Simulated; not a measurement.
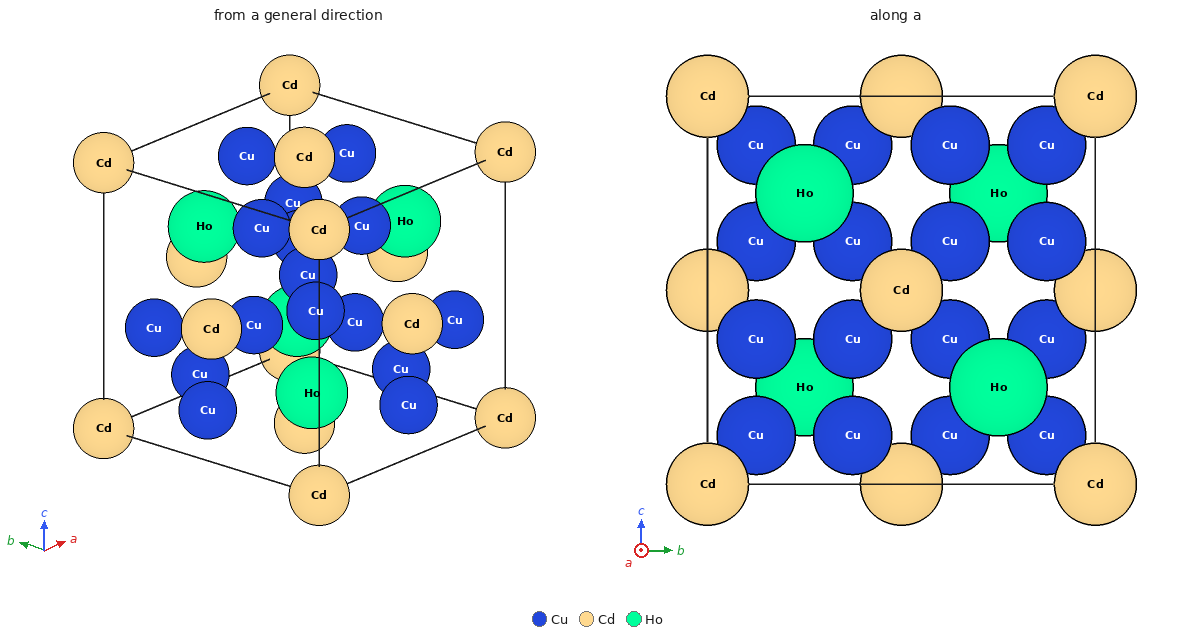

This spheres-only model is shown from a general direction and along the a axis. The conventional unit cell is outlined; an atom on or near a face, edge or corner is repeated at each equivalent position.

**What is the chemical formula?**

HoCdCu$_{4}$. The cell holds 4 Ho, 4 Cd, 16 Cu, counting shared atoms by their share.

**State the lattice type.**

Face-centred cubic.

This is a structure as deposited in the Crystallography Open Database, scaled to 101.3 % of the listed volume, not relaxed. It was run through an electronic-structure code as a DFT input.

Time and hardware: the run behind this (6 atoms in its input) took 5.9 min of wall time on one thread (processor not recorded). The program was a development build.
